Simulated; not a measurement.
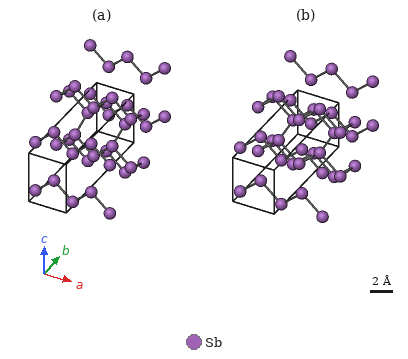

The structure of crystalline Sb (a generated structure, set up in Cmce) (coarse preliminary run) before (left) and after (right) a relaxation, at one scale.

A ball-and-stick model of the conventional cell (2 times the calculation's cell), repeated 2 × 1 × 2 with one cell outlined, seen from a free direction. Lengths and directions refer to the drawn axes.

Case: P → Sb on all its sites, cell and atoms relaxed.

Method: DFT r2SCAN, scalar-relativistic, plane waves, PAW.

The input:
```yaml
crystal:
  lattice:
    - [1.9626703959, -6.5548680368, 0.0]
    - [1.9626703959, 6.5548680368, 0.0]
    - [0.0, 0.0, 5.4191680648]
  atoms:
    - { symbol: Sb, position: [0.0954282136, 0.9045717864, 0.9115553304] }
    - { symbol: Sb, position: [0.5954282136, 0.4045717864, 0.5884446696] }
    - { symbol: Sb, position: [0.9045717864, 0.0954282136, 0.0884446696] }
    - { symbol: Sb, position: [0.4045717864, 0.5954282136, 0.4115553304] }
basis:
  ecutwfc: 500
kpoints:
  mp_grid: { grid: [6, 6, 4] }
hamiltonian:
  xc: r2scan
scf:
  occupations: { method: gaussian, width: 0.1 }
output:
  forces: true
  stress: true
  eigenvalues: true
relax:
  adjacent_minimum: "off"
  f_tol: 0.05
  max_steps: 60
  cell: { stress_tol: 0.5 }
```

Launched with:
```bash
dft run input.yaml --threads 1 --pin off --max-ram 2560MiB --backend cpu --events-out ev --progress --plain --runs-dir out
```

Q: Describe what moved and what it gained.

A: The largest moves relative to the cell, 0.27 Å, are those of Sb1, Sb2, Sb3 and Sb4. Sb1 goes along [0 −1 2]. The drawn cell changes as follows: a 3.925 → 4.337 Å (+10.5 %), b 13.110 → 12.543 Å (−4.3 %), c 5.419 → 4.921 Å (−9.2 %); the volume changes by −4.0 %. Some distances before and after: Sb1–Sb2 2.630 → 2.899 Å, Sb1–Sb3 2.679 → 2.864 Å. Among the angles between lasting bonds that change: Sb2–Sb1–Sb3 103.8° → 97.1°. The space group stays Cmce (No. 64). Over 6 accepted moves (7 points after the start) the energy falls by 320 meV per atom. Largest force component: 2.2 eV/Å at the start, 0.031 eV/Å at the end. The pressure goes from 11.38 to −0.26 GPa. At 1 point the geometry stayed and the basis and grid were re-selected for the new cell (energy shift of 0.1 meV per atom at most each time).

Time and hardware: a run of the r2SCAN cell relaxation behind this (4 atoms in its input) took 3.8 min on one thread of Intel Xeon Platinum 8259CL (Skylake/Cascade Lake), with a peak memory of 1.1 GiB. The host was shared with other jobs. The program was a development build.
